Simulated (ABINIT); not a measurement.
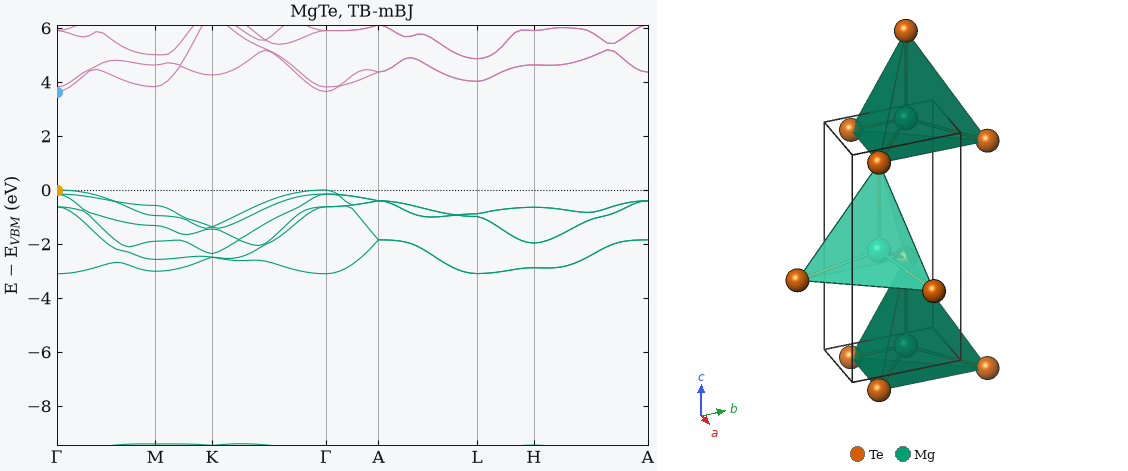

What does this figure show?

Band structure of wurtzite MgTe, space group P6_3mc, 4 atoms in the cell (a = 4.520 Å, c = 7.330 Å (hexagonal axes)), beside the structure. ABINIT 10.8.3 (patched build); TB-mBJ, JTH PAW LDA v2.0, no spin polarisation, no spin-orbit coupling, 5×5×3 k mesh, 626 eV cutoff, Fermi-Dirac smearing of 0.05 eV. Energies are counted from the top of the valence band. The path runs straight from each named point to the next.

A wide-gap semiconductor or insulator. The gap along this path is 3.64 eV and direct: both edges lie at Γ. The top valence level at Γ is a single band, not degenerate (spin aside). The next level lies only 0.15 eV lower. The top valence band spans 1.4 eV and the lowest conduction band 1.5 eV. The direct gaps are 4.77 eV at A, 5.28 eV at H and 3.64 eV at Γ.

The constant c of TB-mBJ comes from the pseudo density here, which moves gaps by up to 0.3 eV between sets of potentials. The PAW data sets were made with another functional. Spin-orbit coupling is left out, which matters for Te.

The TB-mBJ band structure behind this (4 atoms in its input) took 15 min of wall time on one thread of Arm Neoverse V2. Command: `abinit run.abi > log 2>&1`. The host was shared with other jobs.
